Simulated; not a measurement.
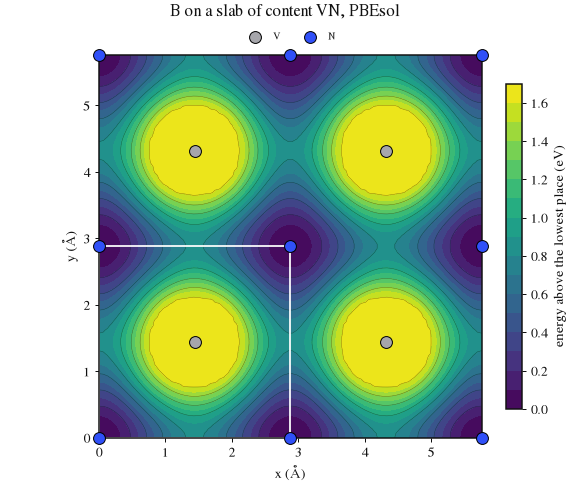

The plot gives the computed energy of the adatom over the surface cell, seen from above for B on a slab of content VN. The map is interpolated from a 3×3 grid and repeated; circles mark the atoms within 1 Å of the top, the white lines the surface cell, whose origin is the highest atom.

The given structure:
```
CELL_PARAMETERS angstrom
2.87990 0.00000 0.00000
0.00000 2.87990 0.00000
0.00000 0.00000 23.10930
ATOMIC_POSITIONS crystal
V 0.50000 0.50000 0.36782
N 0.00000 0.00000 0.36782
V 0.00000 0.00000 0.45594
N 0.50000 0.50000 0.45594
V 0.50000 0.50000 0.54787
N 0.00000 0.00000 0.54528
V 0.00000 0.00000 0.62732
N 0.50000 0.50000 0.63841
```

Calculation: energy and height of an adatom over a grid of places on the top face of the given rigid slab, only its height relaxed, places count in fractions of the surface's own cell from its highest atom, energies count from the lowest place, plane waves with PAW datasets, Γ-centred k mesh. Level: PBEsol, no spin polarisation.

```tsv
setting	value
wave cutoff	420 eV
k mesh	10×10×1
occupations	Gaussian
smearing width	0.1 eV
boundary	dipole corrected
surface cell	(1, 1)
```

Where does the adatom sit lowest, and where highest?

The lowest grid place is (0, 0) in fractions of the surface cell, with the adatom 1.41 Å high; the highest is (0.333, 0.333), 1.62 eV above it, at a height of 1.85 Å.

What adsorption energy does the calculation give at the best place?

The adsorption energy at the lowest place is −4.19 eV, counted from the clean slab and the free adsorbate.

Caveats: no spin polarisation, a magnetic state may lie lower; xc potential rough in thin density.

Timing: 4 timed runs behind this (PBEsol relaxation; inputs of 8 to 9 atoms) took 50 s to 2.8 min of wall time each, on 2 threads of AMD EPYC 7R43 (Zen 3) or Arm Neoverse V2. Launch command: `dft run input.yaml --threads 2 --pin off --max-ram 5120MiB --backend cpu --events-out ev --progress --plain --runs-dir out`. The hosts were shared with other jobs. The program was a development build.
